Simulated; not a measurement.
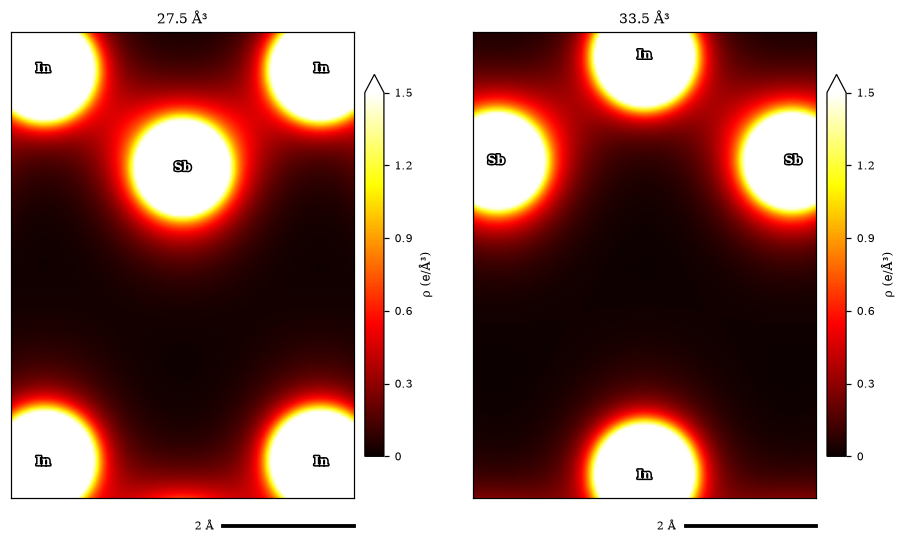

InSb. The valence electron density of cells scaled evenly to different volumes (given per atom above each panel), on the (11̄0) plane of each (indices in the axes of the cell below), at one length scale and on one colour scale.

These are results of DFT, LDA, PAW with the program's default frozen-core files, scalar-relativistic; relaxation of cell and atoms, not measurements.

The largest cell:

```
In Sb
1.0
     0.00000    3.22507    3.22507
     3.22507    0.00000    3.22507
     3.22507    3.22507    0.00000
In Sb
1 1
Cartesian
  0.0000 0.0000 0.0000
  4.8376 4.8376 4.8376
```

| volume (Å³/atom) | In–Sb contact in the plane (Å) | ρ at its midpoint (e/Å³) | pressure (GPa) | 
| --- | --- | --- | --- |
| 27.47 | 2.613 | 0.475 | 15.0 | 
| 32.88 | 2.774 | ? | ? | 
| 33.54 | 2.793 | 0.366 | 0.0 | 

Question: What values belong in the row with question marks?

Answer: Over the known rows ln ρ falls by 1.45 per Å of In–Sb distance (the line through the two), which gives 0.376 e/Å³ at 2.774 Å; the calculation gives 0.376 e/Å³. For the pressure, a straight line in volume between the neighbouring rows gives 1.6 GPa; the calculation gives 1.0, lower because pressure rises ever faster on compression.

Run times: 3 timed runs behind this (LDA relaxation; inputs of 2 atoms) took 8.3 to 60 s of wall time each, on one thread of AMD EPYC 9R45 (Zen 5) or Intel Xeon Platinum 8488C (Sapphire Rapids). Launch command of the longest: `dft run input.yaml --threads 1 --pin off --max-ram 3072MiB --backend cpu --events-out ev --progress --plain --runs-dir out`. The hosts were shared, and the program was a development build.
